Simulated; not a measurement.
## Energy of ZrS2 along a strain of the cell

System: ZrS2 (P-3m1, 3 atoms in the cell).
Method: DFT PBEsol+D3(BJ), scalar-relativistic, plane waves, PAW, no spin polarisation.

The 5 runs differ only in the geometry, by a strain of the cell at fixed fractional positions. Against run 3, the strain is εzz = η. The structure derives from an entry of the Crystallography Open Database.

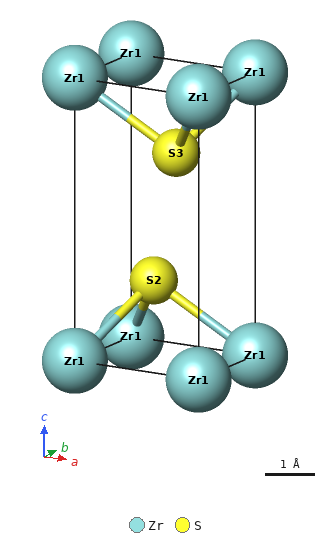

Figure 1. The structure of run 3 (ball-and-stick view of the cell of the calculation, seen slightly off an axis; atoms are numbered from 1 in the order of the input). An atom can appear more than once, as a periodic image.

**Input of run 3**
```yaml
crystal:
  lattice:
    - [3.7751990022, 0.0, 0.0]
    - [-1.8875995011, 3.2694182402, 0.0]
    - [0.0, 0.0, 5.85]
  atoms:
    - { symbol: Zr, position: [0.0, 0.0, 0.0] }
    - { symbol: S, position: [0.3333333333, 0.6666666667, 0.2492] }
    - { symbol: S, position: [0.6666666667, 0.3333333333, 0.7508] }
basis:
  ecutwfc: 420
kpoints:
  mp_grid: { grid: [12, 12, 6] }
hamiltonian:
  xc: pbesol
  dispersion: d3bj
scf:
  occupations: { method: gaussian, width: 0.05 }
output:
  forces: true
  stress: true
  eigenvalues: true
```

Command:
```bash
dft run input.yaml --threads 1 --pin off --max-ram 2560MiB --backend cpu --events-out ev --progress --plain --runs-dir out
```

Lattice vectors (Å) and fractional positions of run 3:
```
   3.775199    0.000000    0.000000
  -1.887600    3.269418    0.000000
   0.000000    0.000000    5.850000
Zr  0.000000  0.000000  0.000000
S   0.333333  0.666667  0.249200
S   0.666667  0.333333  0.750800
```

Run 2 differs from it as follows:
```diff
-    - [0.0, 0.0, 5.85]
+    - [0.0, 0.0, 5.616]
```

**Results, with one run withheld**

| run | strain parameter η (%) | free energy per atom, from the lowest run given (meV) | pressure (GPa) | gap on the mesh (eV) |
| --- | --- | --- | --- | --- |
| 1 | −8.0000 | 0.00 | −3.71 | 0.76 |
| 2 | −4.0000 | ? | ? | ? |
| 3 | 0.0000 | 33.21 | −9.21 | 0.79 |
| 4 | 4.0000 | 84.97 | −11.22 | 0.82 |
| 5 | 8.0000 | 157.13 | −12.84 | 0.80 |

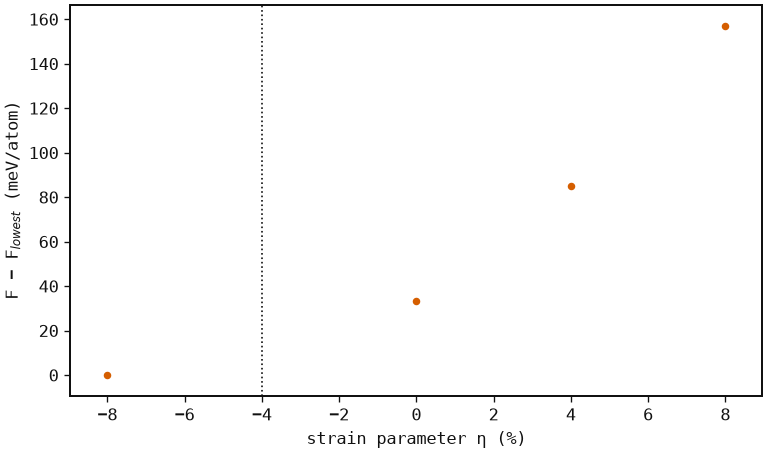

Figure 2. Free energy per atom of the runs given; the dotted line marks run 2.

Estimate the energy of run 2 from the others.

A quadratic polynomial in the coordinate, fitted to the 4 runs given, misses them by at most 0.66 meV per atom. With x = η − 1.0000, it reads F = 44.25 + 11.246 x + 0.7022 x² (meV per atom). At run 2 it gives 5.57 meV per atom, and the run itself gives 4.04. The fit has its minimum at η = −7.0077 %. The gap on the mesh lies between 0.76 eV (run 1) and 0.82 eV (run 4); run 2 has 0.77 eV. These are gaps of this functional on this mesh, which can miss the band edges; they aren't the measured gap.

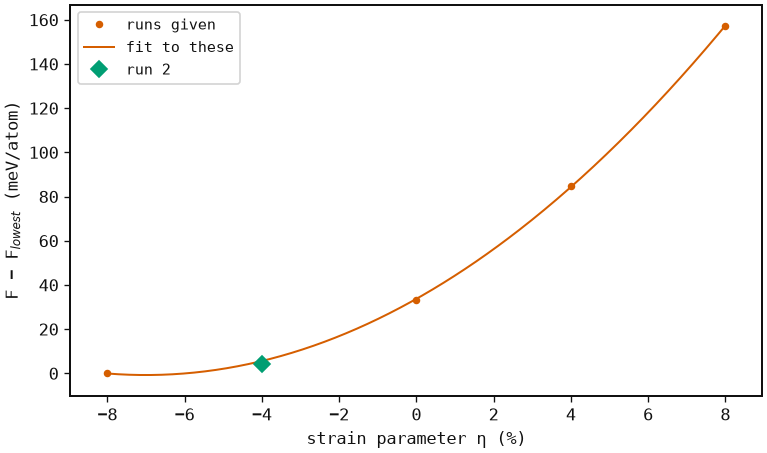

Figure 3. The fit and the withheld run.

**Output, shortened to warnings, some set-up lines, iterations and results (run 2)**
```
Basis set: ecut = 420 eV, 1375 PW (Γ), exchange–correlation on 54×54×80 points (8 copies of the dense FFT grid, shifted against one another)
Symmetry: 12 space group operations
k-points: 100 of 864
Initial density: superposition of atomic densities (neutral atoms: chi_scale 0, normalization atom), corrected by the library's trained network
[...]
SCF iter   1: F=—  HF=-5903.987377 eV  |F-HF|=—  |Δ(HF+E_count)|=         —  Δρ=5.45e-3  dr2=4.44e-2  ethr=1.77e-3  ⟨swp⟩=5.2  Hψ=8787  notcnv=0
SCF iter   2: F=—  HF=-5903.978672 eV  |F-HF|=—  |Δ(HF+E_count)|=   8.70e-3  Δρ=1.72e-3  dr2=2.06e-3  ethr=1.85e-4  ⟨swp⟩=2.0  Hψ=2601  notcnv=0
SCF iter   3: F=—  HF=-5903.978463 eV  |F-HF|=—  |Δ(HF+E_count)|=   2.10e-4  Δρ=8.71e-4  dr2=5.52e-4  ethr=8.57e-6  ⟨swp⟩=2.0  Hψ=2266  notcnv=0
SCF iter   4: F=—  HF=-5903.978477 eV  |F-HF|=—  |Δ(HF+E_count)|=   1.43e-5  Δρ=1.41e-4  dr2=1.34e-5  ethr=2.30e-6  ⟨swp⟩=2.9  Hψ=3033  notcnv=0
SCF iter   5: F=—  HF=-5903.978494 eV  |F-HF|=—  |Δ(HF+E_count)|=   1.71e-5  Δρ=3.20e-5  dr2=9.95e-7  ethr=5.57e-8  ⟨swp⟩=2.2  Hψ=2168  notcnv=0
SCF iter   6: F=-5903.978495 eV  HF=-5903.978495 eV  |F-HF|=3.07e-8  |Δ(HF+E_count)|=   1.19e-6  Δρ=7.27e-6  dr2=5.81e-8  ethr=4.17e-10  ⟨swp⟩=6.0  Hψ=7704  notcnv=0
SCF 1 converged in 6 iterations: F = -5903.978495 eV  dr2 = 5.81e-8
SCF converged after 6 iterations
Free energy (F): -5903.978495 eV
Harris-Foulkes:  -5903.978495 eV  (|F-HF|=3.07e-8)
Internal energy: -5903.978495 eV  (E = F + TS)
E sigma→0 (E₀):  -5903.978495 eV
Fermi energy:    7.531190 eV
--- Per-component energies (eV) ---
  E_band       = -170.636064
  E_kinetic    = 543.406680
  E_local      = -1247.731473  (includes V_loc(G=0)·N_el)
  E_nonlocal   = 136.500930
  E_hartree    = 426.041833
  E_xc         = -352.327886
  E_vxc        = -364.501379  (∫ρ·V_xc dr)
  E_paw        = -4067.556520  (= ΣΔE_a)
  E_vpaw       = -90.399787  (= ΣTr[D̂ρ^β])
  E_aug_tail   = 0.000026  (compensation charges beyond the density's cutoff)
  E_ewald      = -1341.667640
  E_disp       = -0.934065  (pairwise vdW)
  E_core_change = 0.289619  (= ΣΔE_core)
  E_smearing   = -0.000000  (= −TS)
  E_closure    = 0.000000  (closes the sum)
  Σ components = -5903.978495   (vs F -5903.978495, Δ=0.00e0)
--- Forces (eV/Å), atoms counted from 1 ---
  atom   1  Zr    -0.00000000     0.00000000     0.00000000
  atom   2  S     -0.00000000    -0.00000000    -0.23266063
  atom   3  S     -0.00000000     0.00000000     0.23266063
  max |Σ_I F_I| component: 5.55e-17 eV/Å
--- Stress (GPa, compression-positive) ---
       -8.691333       0.000000       0.000000
        0.000000      -8.691333       0.000000
        0.000000       0.000000      -2.839749
  P = ⅓ Tr σ = -6.7408 GPa (-67.408 kbar)
```

Cost: 5 timed runs behind this (PBEsol+D3(BJ) single point; inputs of 3 atoms) needed 2.1 to 2.6 s of wall time each (median 2.3 s), on one thread of AMD EPYC 9R45 (Zen 5). The hosts were shared, so the times are rough. The program was a development build.
